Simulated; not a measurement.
System: Ge (space group Imma).

Method: plane-wave DFT, no spin polarisation; energies at scaled volumes of the given cell, shape and fractions fixed, counted from the fit's minimum, third-order Birch-Murnaghan fit. All runs: no spin polarisation.

```csv
setting,value
occupations,Fermi–Dirac
smearing width,0.05 eV
potentials,built-in PAW
wave cutoff,420 eV
density cutoff,1680 eV
```

Settings that differ: HSE06: k mesh 6×6×6; PBEsol: k mesh 11×11×11.

Predict the energy against volume, with one curve for each functional. The cases: HSE06; PBEsol.

The fitted equilibrium volumes, smallest first, are PBEsol 18.379, HSE06 18.806 Å³/atom. The fitted bulk moduli, smallest first, are HSE06 76.1, PBEsol 79.4 GPa.

HSE06:
| volume (Å³/atom) | energy (meV/atom) |
| --- | --- |
| 17.87 | 11.93 |
| 18.25 | 4.02 |
| 18.63 | 0.39 |
| 19.01 | 0.55 |
| 19.39 | 4.16 |
| 19.78 | 10.91 |
| 20.16 | 20.51 |

PBEsol:
| volume (Å³/atom) | energy (meV/atom) |
| --- | --- |
| 17.87 | 3.63 |
| 18.25 | 0.21 |
| 18.63 | 0.86 |
| 19.01 | 5.10 |
| 19.39 | 12.54 |
| 19.78 | 22.80 |
| 20.16 | 35.57 |

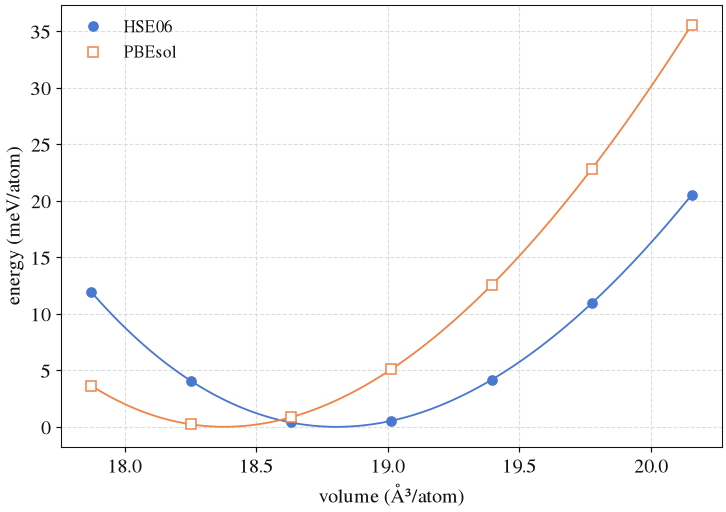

Note: coarse k mesh (HSE06); the atomic fractions, and in a volume scan the shape, are frozen while scaling, which makes layered, chain and framework solids too stiff.

Cost: 16 timed runs behind this (inputs of 2 atoms) needed 4.1 s to 2.2 min of wall time each (median 17 s), on 1 to 2 threads of AMD EPYC 7R13 (Zen 3) or Intel Xeon at 2.3 GHz, plus one NVIDIA H100 GPU for 7 of the runs. The hosts were shared, and the program was a development build.
